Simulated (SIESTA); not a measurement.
## CoO: 7 runs along one coordinate

System: CoO (2 atoms in the cell).
Method: Kohn-Sham DFT of a periodic cell, PBE, PseudoDojo 0.4 standard, converted to PSML, spin-polarised (SIESTA 5.4.2).

The 7 runs differ only in the geometry, by an even scaling of the cell at fixed fractional positions. The structure derives from a Materials Project entry.

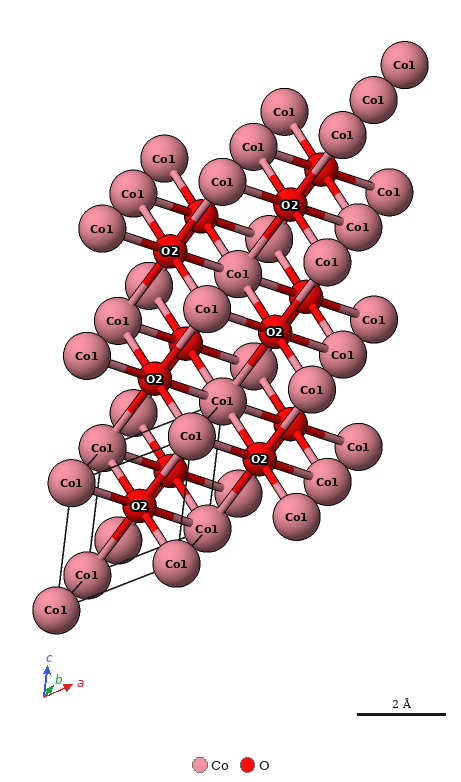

Figure 1. The structure of run 4 (ball-and-stick view of the cell of the calculation, repeated 2 × 2 × 3, seen slightly off an axis; atoms are numbered from 1 in the order of the input). An atom can appear more than once, as a periodic image.

### Input of run 4
```
SystemName                      CoO
SystemLabel                     CoO
NumberOfSpecies                 2
NumberOfAtoms                   2
%block ChemicalSpeciesLabel
  1  27 Co
  2   8 O
%endblock ChemicalSpeciesLabel

LatticeConstant                 1.0 Ang
%block LatticeVectors
     1.5054695445     0.8691832468     2.4399269062
    -1.5054695445     0.8691832468     2.4399269062
     0.0000000000    -1.7383664936     2.4399269062
%endblock LatticeVectors
AtomicCoordinatesFormat         Fractional
%block AtomicCoordinatesAndAtomicSpecies
     0.0000000000     0.0000000000     0.0000000000  1  Co
     0.5000000000     0.5000000000     0.5000000000  2  O
%endblock AtomicCoordinatesAndAtomicSpecies

%block kgrid.MonkhorstPack
   11   0   0  0.0
    0  11   0  0.0
    0   0  11  0.0
%endblock kgrid.MonkhorstPack
XC.Functional                   GGA
XC.Authors                      PBE
PAO.BasisSize                   DZP
PAO.EnergyShift                 0.003 Ry
Mesh.Cutoff                     800 Ry
Spin                            polarized
%block DM.InitSpin
    1   2.000
    2   0.000
%endblock DM.InitSpin
OccupationFunction              FD
ElectronicTemperature           0.05 eV
MaxSCFIterations                200
SCF.MustConverge                false
SCF.Mixer.Method                Pulay
SCF.Mixer.Weight                0.1
SCF.Mixer.History               10
SCF.DM.Tolerance                5.0e-05
SCF.H.Tolerance                 1.0e-03 eV
WriteForces                     true
Charge.Mulliken                 end
Charge.Hirshfeld                end
Charge.Voronoi                  end
SaveRho                         true
SaveElectrostaticPotential      true
%block PAO.Basis
  Co 5
  n=3 0 2
    2.527 0.000
  n=4 0 2
    7.356 0.000
  n=3 1 2
    2.822 0.000
  n=4 1 1
    7.356
  n=3 2 2
    4.649 0.000
%endblock PAO.Basis
```

Command:
```bash
siesta < CoO.fdf > CoO.out 2>&1
```

Lattice vectors (Å) and fractional positions of run 4:
```
   1.505470    0.869183    2.439927
  -1.505470    0.869183    2.439927
   0.000000   -1.738366    2.439927
Co  0.000000  0.000000  0.000000
O   0.500000  0.500000  0.500000
```

Run 3 has the same physical settings and fractional positions; its lattice vectors (Å) are:
```
   1.495365    0.863350    2.423551
  -1.495365    0.863350    2.423551
   0.000000   -1.726699    2.423551
```

### Results, with one run withheld

| run | volume per atom (Å³) | free energy per atom, from the lowest run given (meV) | pressure (GPa) |
| --- | --- | --- | --- |
| 1 | 9.003 | 25.94 | 13.71 |
| 2 | 9.195 | 12.40 | 9.10 |
| 3 | 9.387 | ? | ? |
| 4 | 9.578 | 0.00 | 1.40 |
| 5 | 9.770 | 0.62 | −2.36 |
| 6 | 9.961 | 5.42 | −5.55 |
| 7 | 10.153 | 13.78 | −8.41 |

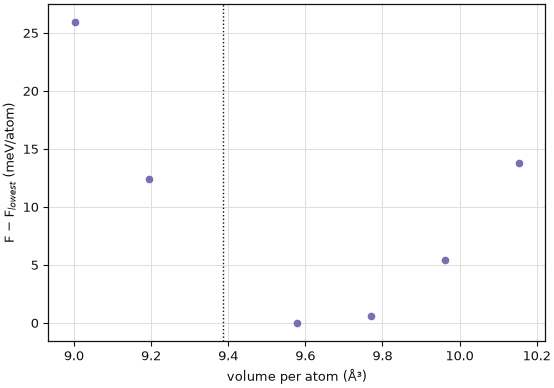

Figure 2. Free energy per atom of the runs given; the dotted line marks run 3.

Fit the runs given and predict run 3.

A cubic polynomial in V^(−2/3) (the Birch–Murnaghan form), fitted to the 6 runs given, misses them by at most 0.10 meV per atom. With x = V^(−2/3) − 0.22145 Å⁻², it reads F = −0.073952 + 384.97 x + 2.4869e+05 x² − 7.5951e+05 x³ (meV per atom). At run 3 it gives 3.82 meV per atom, and the run itself gives 3.90. The slope of the fit gives a pressure −dF/dV of 5.09 GPa there, and the run prints 5.15 GPa. The two needn't agree exactly: the fit is approximate, and the printed stress carries an error of its own. The fit has its minimum at 9.646 Å³ per atom, where V d²F/dV² gives 180 GPa. Cell shape and fractional positions are held, so this is the stiffness under even scaling; the relaxed bulk modulus wasn't computed.

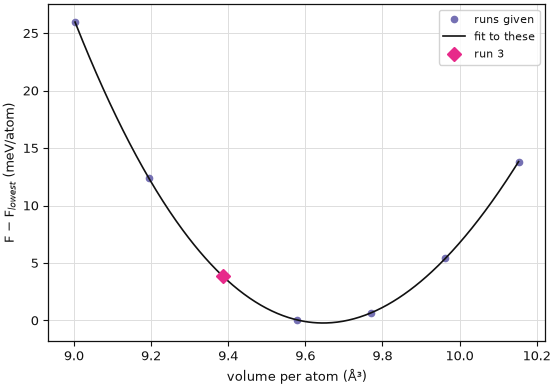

Figure 3. The fit and the withheld run.

### Some lines of the output (run 3)
```
[...]
outcell: Cell volume (Ang**3)        :     18.7732
stepf: Fermi-Dirac step function
siesta: Etot    =     -4608.474397
siesta: FreeEng =     -4608.505564
        iscf     Eharris(eV)        E_KS(eV)     FreeEng(eV)     dDmax    Ef(eV) dHmax(eV)
siesta: E_KS(eV) =            -4612.6621
siesta: E_KS - E_eggbox =     -4612.6621
siesta: Etot    =     -4612.662067
siesta: FreeEng =     -4612.693327
siesta:         Fermi =      -4.542024
siesta: Cell volume =         18.773164 Ang**3
    Orbital volume contribution        =           1.120135 eV
```

Notes: Points of doubt noted for this run: mulliken charges mean little with such far-reaching orbitals. With a small basis of atomic orbitals these values can differ much from converged plane-wave results.

Timing: 7 timed runs behind this (PBE single point; inputs of 2 atoms) needed 1.8 to 2.3 min of wall time each (median 2 min), on one thread of Arm Neoverse V2. Launch command of the longest: `siesta CoO.fdf > CoO.out 2>&1`. The hosts were shared with other jobs, which can slow a run.
